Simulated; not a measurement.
```
CELL_PARAMETERS angstrom
4.61022 0.00000 0.00000
-2.30511 3.99256 0.00000
0.00000 0.00000 22.50118
ATOMIC_POSITIONS crystal
Mg 0.33333 0.66667 0.16750
Mg 0.00000 0.00000 0.50084
Mg 0.66667 0.33333 0.83417
Cd 0.66667 0.33333 0.33283
Cd 0.33333 0.66667 0.66616
Cd 0.00000 0.00000 0.99950
Te 0.66667 0.33333 0.20664
Te 0.33333 0.66667 0.53997
Te 0.00000 0.00000 0.87331
Te 0.33333 0.66667 0.04303
Te 0.00000 0.00000 0.37636
Te 0.66667 0.33333 0.70970
```

Space group R3m; a structure from a database of computed crystals, not necessarily the ambient phase; started from the database structure prototype, which need not be the ambient phase.

Method: DFT, PBE0, plane waves, PAW.

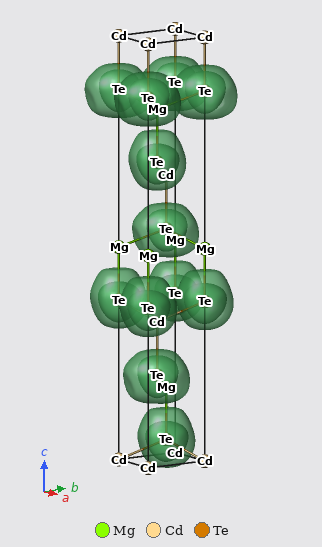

MgCdTe$_{2}$. Isosurface of the ELF at 0.6 (green), seen slightly off an axis. Core shells and regions of very low density are left out. Sticks mark near contacts.

Core electrons are frozen (PAW), and the valence fields are smoothed inside the atomic spheres.

> Identify the bonds, lone pairs and shells in this picture.

The surface consists of six regions wrapped around Te (the valence shell of each), counted in one cell of 12 atoms. Any copies at cell faces, edges or corners count once. Along the contacts the grid gives the following. Mg–Te (2.80 Å): the ELF peaks at about 0.90 in the valence shell of Te, 1.4 Å from its nucleus, and is about 0.90 at the midpoint. Cd–Te (2.84 Å): the ELF peaks at about 0.70 in the valence shell of Te, 1.2 Å from its nucleus, and is about 0.50 at the midpoint.

Time and hardware: the PBE0 single point behind this (4 atoms in its input) took 4.6 min of wall time on 2 threads of Intel Xeon Platinum 8259CL (Skylake/Cascade Lake), with a peak memory of 1.8 GiB. Command: `dft run input.yaml --threads 2 --pin off --max-ram 2211MiB --backend cpu --events-out ev --progress --plain --runs-dir out`. The host was shared, so the time is rough. The program was a development build.
